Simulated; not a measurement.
# Run report: Zn6S7, nudged elastic band (part 3 of 3)

Zn6S7 (defect cell, 13 atoms in the cell); DFT PBE, scalar-relativistic, plane waves, PAW, no spin polarisation; cutoff 420 eV, 2×2×2 k-mesh, Gaussian smearing of 0.02 eV. The structure derives from a Materials Project entry. It belongs to a series of runs on one base structure; here: climbing-image band for the jump of S by 3.15 A.

Geometry of the input (Å; fractional positions):
```
0.0000  0.0000  6.3046
-5.7661  3.3291  0.0000
-0.0000  -6.6581  0.0000
Zn -0.0020  0.3252  0.3259
Zn -0.0022  0.6744  0.0004
Zn -0.0017  0.9997  0.6746
Zn 0.5023  0.0001  0.3164
Zn 0.5023  0.3163  -0.0003
Zn 0.5022  0.6838  0.6833
S  0.3885  0.3569  0.3566
S  0.3887  0.6433  -0.0002
S  0.3882  1.0001  0.6429
S  0.8651  -0.0001  0.3521
S  0.8653  0.3513  0.0002
S  0.8652  0.6482  0.6486
S  0.1707  -0.0003  0.0004
```

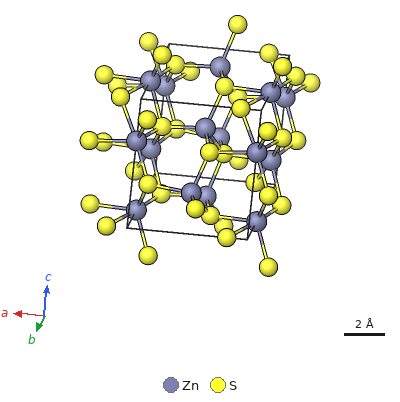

*The structure as given in the input (ball-and-stick view of the cell of the calculation, seen at an oblique angle; bonded neighbours outside the cell are drawn too).*

Output, continued
```
  k-point 0: bands = ["-7.4856", "-5.9411", "-5.8018", "-5.7798", "-5.6405", "-5.5049", "-4.9570", "-0.5585", "-0.3014", "-0.1516", "-0.0551", "0.0549", "0.0635", "0.0814", "0.1540", "0.1639", "0.2054", "0.2634", "0.2658", "0.2924", "0.3084", "0.3366", "0.3614", "0.3849", "0.3992", "0.4155", "0.4223", "0.4258", "0.4865", "0.4868", "0.5042", "0.5153", "0.5329", "0.5878", "0.6728", "0.6903", "0.7418", "1.3790", "1.6002", "1.6087", "2.0240", "2.1135", "2.5684", "3.0574", "3.3281", "3.3700", "3.8815", "3.9550", "4.0184", "4.2336", "5.3763", "5.4118", "5.9793", "6.1506", "6.3571", "7.0814", "7.1515", "7.6938", "8.7012", "10.2866", "10.3973", "11.4567", "11.7356", "11.8459", "12.2253", "12.3425", "12.4847", "12.7950", "12.9184", "13.3601"]
  k-point 1: bands = ["-7.1539", "-6.4126", "-6.0238", "-5.7164", "-5.6410", "-5.4504", "-4.8642", "-0.3012", "-0.2913", "-0.0953", "-0.0217", "-0.0140", "0.0510", "0.0909", "0.0953", "0.1410", "0.1425", "0.1892", "0.2035", "0.2299", "0.2975", "0.3088", "0.3276", "0.3547", "0.3927", "0.4044", "0.4065", "0.4425", "0.4442", "0.4649", "0.5208", "0.5450", "0.5529", "0.5897", "0.7140", "0.7200", "0.8556", "1.2192", "1.2890", "1.9246", "2.1996", "2.4641", "2.9435", "3.2136", "3.4144", "3.6948", "3.8592", "4.2466", "4.2951", "4.6495", "5.1565", "5.2669", "5.3136", "5.5098", "5.6307", "6.6470", "7.0998", "7.7260", "9.6413", "10.4915", "10.7429", "10.7802", "11.0504", "11.1789", "11.6279", "11.7701", "11.7958", "12.8716", "13.1319", "13.5297"]
  k-point 2: bands = ["-7.1472", "-6.4156", "-5.9404", "-5.7696", "-5.6179", "-5.5833", "-4.7879", "-0.4692", "-0.1204", "-0.0883", "-0.0456", "0.0196", "0.0409", "0.0871", "0.1100", "0.1542", "0.1624", "0.1889", "0.2173", "0.2384", "0.2853", "0.3099", "0.3131", "0.3538", "0.3747", "0.3851", "0.4128", "0.4221", "0.4459", "0.4562", "0.5197", "0.5354", "0.5541", "0.6149", "0.7012", "0.7517", "0.7766", "1.3005", "1.5476", "1.7391", "2.1517", "2.2651", "2.8565", "3.3576", "3.5146", "3.6826", "3.8848", "4.2563", "4.4431", "4.7721", "4.9785", "5.1798", "5.2959", "5.5477", "5.5770", "6.6971", "7.1217", "7.3824", "9.9365", "10.4934", "10.5906", "10.7059", "11.1842", "11.3715", "11.8051", "11.8634", "12.2580", "12.3348", "13.0078", "13.3777"]
  k-point 7: bands = ["-7.0267", "-6.1322", "-6.0455", "-5.9742", "-5.7768", "-5.6598", "-4.7067", "-0.5204", "-0.1783", "-0.0865", "-0.0732", "-0.0306", "0.0468", "0.0737", "0.0927", "0.1113", "0.1388", "0.1649", "0.1780", "0.1873", "0.2226", "0.2627", "0.3030", "0.3091", "0.3452", "0.3907", "0.4165", "0.4330", "0.4585", "0.4675", "0.5149", "0.5234", "0.5392", "0.5438", "0.5535", "0.6874", "0.7611", "1.2269", "1.8275", "2.1470", "2.3542", "2.7813", "2.8551", "3.2022", "3.7738", "4.2730", "4.4723", "4.5259", "4.5877", "4.7338", "4.8043", "4.8319", "4.9316", "5.1459", "5.2932", "6.2544", "7.1364", "8.0224", "9.9319", "10.0675", "10.4834", "10.8619", "11.0757", "11.4130", "11.5283", "11.8610", "12.1377", "12.3063", "12.4992", "12.9898"]
this run last wrote the band of iteration 24 to [file]
--- NEB band (7 images, 24 band iterations, 1142 SCF iterations) ---
  forward barrier  = 0.163905 eV
  backward barrier = 0.163905 eV
  lagrangian_above_aufbau_ev (what the smearing adds, to first order; not taken off the barriers): saddle image -0.000000 eV, end points -0.000005 and -0.000005 eV
  climbing image's point = of an order that was not read
  energies are F+E_penalty+E_count in eV, relative to image 0
  image     s (Å)  Δ vs image 0  max|band force component| (eV/Å)
      0    0.0000      0.000000                                 —
      1    1.0940     -0.918708                          4.814e-2
      2    2.1881     -1.868524                          4.121e-2
      3    3.2823     -1.297657                          2.271e-2
  *   4    4.3765      0.163905                          1.311e-2
      5    4.8005      0.032545                          5.553e-3
      6    5.2244      0.000000                                 —
  climbing-image geometry (image 4):
  cell:  # Å, volume = 242.0440 Å³
    - [0.0, 0.0, 6.3046430599]
    - [-5.7661004019, 3.3290596193, 0.0]
    - [-1.0e-10, -6.6581192385, 0.0]
  atoms:
    - { symbol: Zn, position: [-0.007811742824352817, 0.3046465412866474, 0.32627836787652986] }
    - { symbol: Zn, position: [-0.00885688634722571, 0.6614729748405006, 0.00011560422129608394] }
    - { symbol: Zn, position: [-0.007592509692199762, 0.9786656267841829, 0.6746287885352928] }
    - { symbol: Zn, position: [0.49837528321530616, 0.05499494086694827, 0.36017520476821296] }
    - { symbol: Zn, position: [0.4924853845279529, 0.3286249757714605, -0.0012967745921338703] }
    - { symbol: Zn, position: [0.49658285685755343, 0.6925639941664047, 0.6435565616463013] }
    - { symbol: S, position: [0.35149509433811, 0.3815180141576738, 0.3505963499949025] }
    - { symbol: S, position: [0.36698696996133356, 0.656700041684229, -0.0023422345827605606] }
    - { symbol: S, position: [0.35241135893913605, 1.027698795019345, 0.6475396783392279] }
    - { symbol: S, position: [0.8805780689385042, -0.014917910304118848, 0.3529935047798768] }
    - { symbol: S, position: [0.8734340192609553, 0.322531111914153, 0.00014854136324438105] }
    - { symbol: S, position: [0.8794391359948268, 0.6325187914612211, 0.6478045988477312] }
    - { symbol: S, position: [0.5982905794634333, -0.026752472648646723, 0.001278387002279436] }
```

The last band as extended XYZ (Å, eV, eV/Å)
```
13
Lattice="0.0000 0.0000 6.3046 -5.7661 3.3291 0.0000 -0.0000 -6.6581 0.0000" Properties=species:S:1:pos:R:3:forces:R:3 image=0 energy=-26234.15200
Zn   -1.8754   -1.0872   -0.0124    0.0039   0.0032  -0.0161
Zn   -3.8887    2.2426   -0.0140   -0.0036   0.0024  -0.0154
Zn   -5.7646   -1.1636   -0.0106   -0.0004  -0.0053  -0.0171
Zn   -0.0008   -2.1060    3.1665   -0.0001   0.0117   0.0081
Zn   -1.8239    1.0553    3.1667    0.0109  -0.0066   0.0086
Zn   -3.9429   -2.2732    3.1663   -0.0103  -0.0063   0.0083
S    -2.0580   -1.1860    2.4495    0.0059   0.0023   0.0127
S    -3.7092    2.1429    2.4505   -0.0059   0.0033   0.0126
S    -5.7668   -0.9513    2.4475    0.0007  -0.0073   0.0138
S     0.0007   -2.3449    5.4539    0.0003   0.0125  -0.0028
S    -2.0256    1.1681    5.4554    0.0104  -0.0054  -0.0034
S    -3.7377   -2.1602    5.4545   -0.0113  -0.0060  -0.0027
S     0.0016   -0.0035    1.0760   -0.0005   0.0016  -0.0066
13
Lattice="0.0000 0.0000 6.3046 -5.7661 3.3291 0.0000 -0.0000 -6.6581 0.0000" Properties=species:S:1:pos:R:3:forces:R:3 image=1 energy=-26235.07071
Zn   -1.8955   -1.1203    0.0211   -0.0418  -0.0609  -0.0072
Zn   -3.8321    2.2313   -0.1392    0.0582  -0.0127  -0.2871
Zn   -5.7723   -1.1315    0.0465   -0.0163   0.0410   0.0281
Zn   -0.2614   -2.1313    3.1850   -0.4237  -0.0644  -0.0231
Zn   -1.8042    0.9997    3.2271    0.0410  -0.0854   0.0385
Zn   -4.0464   -2.1430    3.2325   -0.2098   0.2111   0.0489
S    -2.2642   -1.0712    2.3737   -0.3387   0.2223  -0.2489
S    -3.3899    2.4405    2.2322    0.5952   0.5098  -0.4339
S    -5.8797   -0.9063    2.3992   -0.1923   0.0983  -0.1410
S    -0.0089   -2.2753    5.4491   -0.0198   0.1493  -0.0542
S    -1.9148    1.0929    5.5184    0.2120  -0.1410   0.0377
S    -3.8371   -2.1863    5.5087   -0.1710  -0.0387   0.0196
S     0.3135   -0.4661    1.7207    0.5071  -0.8288   1.0227
13
Lattice="0.0000 0.0000 6.3046 -5.7661 3.3291 0.0000 -0.0000 -6.6581 0.0000" Properties=species:S:1:pos:R:3:forces:R:3 image=2 energy=-26236.02052
Zn   -1.9958   -1.1220    0.1111   -0.0004  -0.0008  -0.0161
Zn   -3.8230    2.1254   -0.3595    0.0084   0.0190  -0.0195
Zn   -5.8249   -1.1321    0.0639   -0.0020   0.0293   0.0155
Zn   -0.4827   -2.1745    3.3592   -0.0175   0.0003   0.0073
Zn   -1.8155    1.0196    3.1391   -0.0062   0.0251  -0.0095
Zn   -4.1942   -1.9001    3.3755   -0.0167   0.0132  -0.0101
S    -2.2899   -1.0904    2.4091    0.0290  -0.0071   0.0056
S    -3.1193    2.3689    1.8255    0.0320  -0.0353   0.0065
S    -5.9197   -0.8245    2.3634    0.0167  -0.0397  -0.0217
S    -0.0981   -2.2436    5.6155   -0.0234  -0.0209   0.0177
S    -1.8512    1.0133    5.4155   -0.0111  -0.0172  -0.0300
S    -3.9090   -2.1990    5.5935    0.0127  -0.0041  -0.0025
S     0.7286   -0.5081    2.3889   -0.0215   0.0381   0.0568
13
Lattice="0.0000 0.0000 6.3046 -5.7661 3.3291 0.0000 -0.0000 -6.6581 0.0000" Properties=species:S:1:pos:R:3:forces:R:3 image=3 energy=-26235.44966
Zn   -1.8581   -1.1071   -0.0061   -0.1358   0.0683   0.1032
Zn   -3.8685    2.2077   -0.2693   -0.0692   0.0121  -0.2167
Zn   -5.7343   -1.1849   -0.0156   -0.1225   0.0667   0.0892
Zn   -0.5703   -2.2955    3.2731   -0.3377  -0.1007   0.2196
Zn   -1.8514    1.0654    3.1208    0.0472  -0.0494   0.0619
Zn   -4.0721   -1.7335    3.2883   -0.1104   0.3178   0.2477
S    -2.2180   -1.0559    2.2802   -0.0081   0.0032   0.1473
S    -3.5231    2.2037    2.0247    0.3376  -0.0082  -0.3159
S    -5.9322   -0.8980    2.2742   -0.0097  -0.0036   0.1265
S    -0.0620   -2.3408    5.5842   -0.1914   0.0602   0.0998
S    -1.8749    1.0757    5.4415   -0.0158   0.0076  -0.0272
S    -3.7711   -2.1290    5.5701   -0.1522   0.0893   0.0783
S     0.7396   -0.4748    3.2598    0.7679  -0.4632  -0.6137
13
Lattice="0.0000 0.0000 6.3046 -5.7661 3.3291 0.0000 -0.0000 -6.6581 0.0000" Properties=species:S:1:pos:R:3:forces:R:3 image=4 energy=-26233.98809
Zn   -1.7566   -1.1582   -0.0493   -0.0002   0.0040  -0.0028
Zn   -3.8141    2.2013   -0.0558    0.0008  -0.0002   0.0021
Zn   -5.6431   -1.2337   -0.0479   -0.0009   0.0009   0.0005
Zn   -0.3171   -2.2150    3.1421    0.0063   0.0007  -0.0096
Zn   -1.8949    1.1026    3.1049    0.0038  -0.0028   0.0003
Zn   -3.9934   -1.9793    3.1308   -0.0075   0.0122   0.0056
S    -2.1999   -1.0642    2.2161    0.0031  -0.0065   0.0024
S    -3.7866    2.2018    2.3137   -0.0078  -0.0106  -0.0039
S    -5.9258   -0.8901    2.2218   -0.0022  -0.0048   0.0006
S     0.0860   -2.3999    5.5517   -0.0016  -0.0033   0.0021
S    -1.8597    1.0727    5.5067    0.0013  -0.0004   0.0026
S    -3.6472   -2.2075    5.5446   -0.0014  -0.0006  -0.0014
S     0.1543   -0.0976    3.7720    0.0064   0.0112   0.0014
13
Lattice="0.0000 0.0000 6.3046 -5.7661 3.3291 0.0000 -0.0000 -6.6581 0.0000" Properties=species:S:1:pos:R:3:forces:R:3 image=5 energy=-26234.11945
Zn   -1.7759   -1.1510    0.0050   -0.0096   0.0050   0.0060
Zn   -3.8425    2.2211   -0.0345   -0.0204   0.0111  -0.0121
Zn   -5.6551   -1.2181    0.0024   -0.0080   0.0125   0.0083
Zn   -0.1402   -2.1504    3.1232    0.1155   0.0419  -0.0387
Zn   -1.9308    1.1160    3.1003   -0.0213   0.0075  -0.0305
Zn   -3.9701   -2.1466    3.1206    0.0118  -0.1011  -0.0304
S    -2.1317   -1.1320    2.2723    0.0446  -0.0433   0.0116
S    -3.8018    2.1948    2.2750   -0.0125  -0.0071  -0.0509
S    -5.8464   -0.9210    2.2727    0.0514  -0.0192   0.0067
S     0.0674   -2.3856    5.5697   -0.0112   0.0070  -0.0150
S    -1.9077    1.1018    5.5942   -0.0283   0.0169   0.0309
S    -3.6636   -2.1938    5.5648   -0.0131   0.0068  -0.0137
S    -0.0015   -0.0023    4.0112   -0.0989   0.0622   0.1280
13
Lattice="0.0000 0.0000 6.3046 -5.7661 3.3291 0.0000 -0.0000 -6.6581 0.0000" Properties=species:S:1:pos:R:3:forces:R:3 image=6 energy=-26234.15200
Zn   -1.8243   -1.0523    0.0142    0.0101   0.0059   0.0081
Zn   -3.9401    2.2780    0.0139   -0.0107   0.0058   0.0083
Zn   -5.7641   -1.2219    0.0144   -0.0003  -0.0127   0.0086
Zn   -0.0022   -2.1691    3.1383    0.0002   0.0043  -0.0154
Zn   -1.8792    1.0806    3.1400    0.0047  -0.0018  -0.0161
Zn   -3.8900   -2.2477    3.1418   -0.0048  -0.0023  -0.0171
S    -2.0304   -1.1731    2.3016    0.0110   0.0060  -0.0028
S    -3.7397    2.1569    2.3022   -0.0109   0.0068  -0.0027
S    -5.7673   -0.9908    2.3031    0.0005  -0.0117  -0.0034
S     0.0012   -2.3744    5.6028   -0.0001   0.0067   0.0126
S    -2.0560    1.1893    5.6019    0.0050  -0.0039   0.0127
S    -3.7072   -2.1396    5.5998   -0.0059  -0.0043   0.0138
S    -0.0022   -0.0032    4.2283    0.0011   0.0012  -0.0066
```

Time and hardware: a run of the PBE path search behind this (13 atoms in its input) took 3 min of wall time on 4 threads of Intel Xeon 6975P-C (Granite Rapids), with a peak memory of 1.4 GiB. Command: `dft run input.yaml --threads 4 --pin off --max-ram 8192MiB --backend cpu --events-out ev --progress --plain --runs-dir out`. The host was shared with other jobs. The program was a development build.
